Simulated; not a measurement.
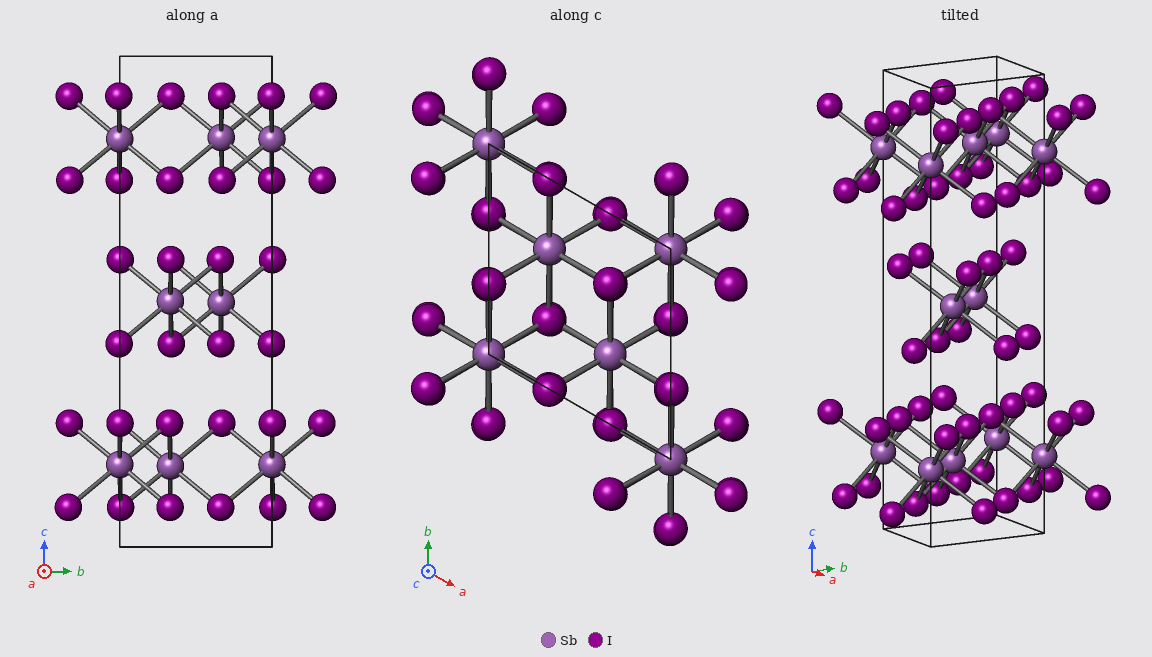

An orthographic ball-and-stick view of the structure, along the a axis, along the c axis and slightly off an axis. One conventional unit cell is outlined, and atoms on its boundary appear in each equivalent place. Some neighbours outside the box are added.

Size of the cell: a = 7.42 Å, b = 7.42 Å, c = 20.71 Å, α = 90.00°, β = 90.00°, γ = 120.00°.

Sticks mark I–Sb up to 3.61 Å (cut-off distances).

The composition is SbI$_{3}$.

What kind of lattice is this?

Rhombohedral (trigonal R) lattice; the crystal system is trigonal.

How is Sb coordinated?

Each Sb has six I in an octahedral arrangement at about 3.0 to 3.1 Å.

What are the neighbours of I?

Two Sb in a bent arrangement at about 3.0 to 3.1 Å.

How far does the bonding extend?

The bonds build SbI3 layers parallel to (001).

The initial geometry was a structure listed in the Materials Project. Earlier steps of the study may have refined or changed the cell and positions. It was run through an electronic-structure code as a DFT input.

Run time: the PBE0 single point behind this (8 atoms in its input) needed 2.1 min of wall time on one NVIDIA H100 GPU, with 2 threads of AMD EPYC 7R13 (Zen 3). The host was shared with other jobs. The program was a development build.
